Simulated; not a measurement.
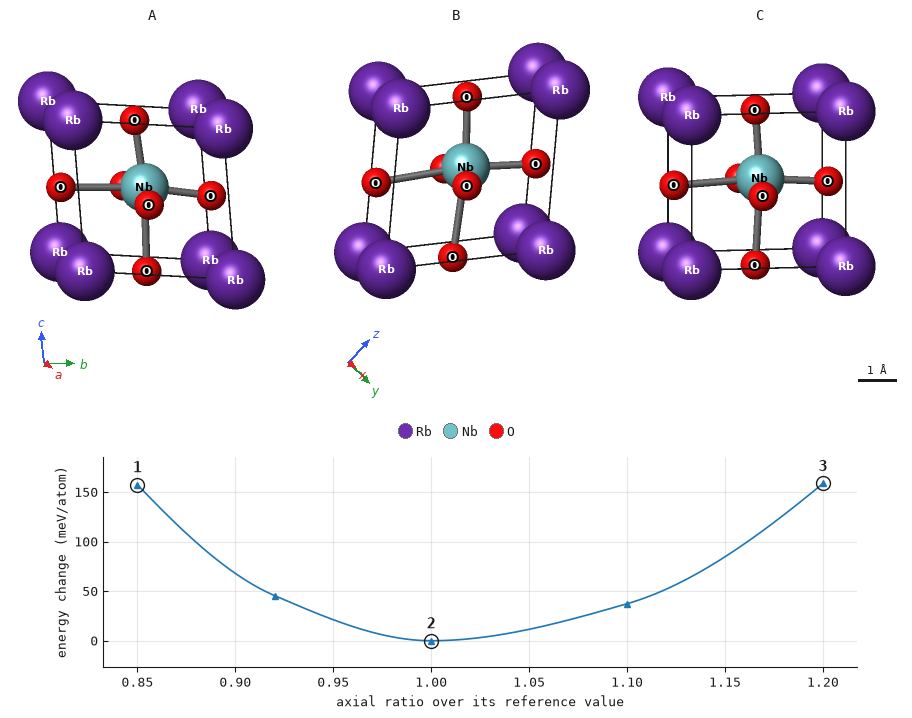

Energy scan for crystalline RbNbO3 (Amm2), in which the ratio of the cell's length along z to its lengths across, counted as 1 for the reference, is changed at fixed volume (a c/a path), with the atoms kept at their fractional coordinates. x, y and z are the Cartesian axes of the input. The frames are shuffled; the numbered points of the plot belong to them. Style: ball-and-stick. Shown: the cell of the calculation, along the a axis, with a slight tilt.

These are results of an electronic-structure code, DFT PBE, scalar-relativistic, plane waves, PAW, not measurements. Set-up: plane-wave cutoff 420 eV; k-point mesh 8 × 8 × 8; occupations gaussian; smearing width 0.05 eV; no spin polarisation. Energies (free energies at the smearing named) are counted from the cell as listed in its source, which wasn't relaxed.

Which frame belongs to which numbered point?

Answer. Point 1 is frame A (the relative ratio 0.85, 157.5 meV/atom); 2 is frame C (the relative ratio 1.00, 0.0 meV/atom); 3 is frame B (the relative ratio 1.20, 158.7 meV/atom). Of the computed points the lowest is at the relative ratio 1.00, 0.0 meV/atom. The unrelaxed reference is under a pressure of 5.9 GPa. The distortion keeps the space group Amm2. At the relative ratio 1.20 the cell of the drawing goes a 3.992 → 3.756 Å, b 4.132 → 4.297 Å, c 4.132 → 4.297 Å, α 89.6° → 79.2°.

Timing: 5 of the runs behind this (PBE single point; inputs of 5 atoms) needed 9.1 to 9.4 s of wall time each (median 9.2 s), on one thread (processor not recorded). The program was a development build.
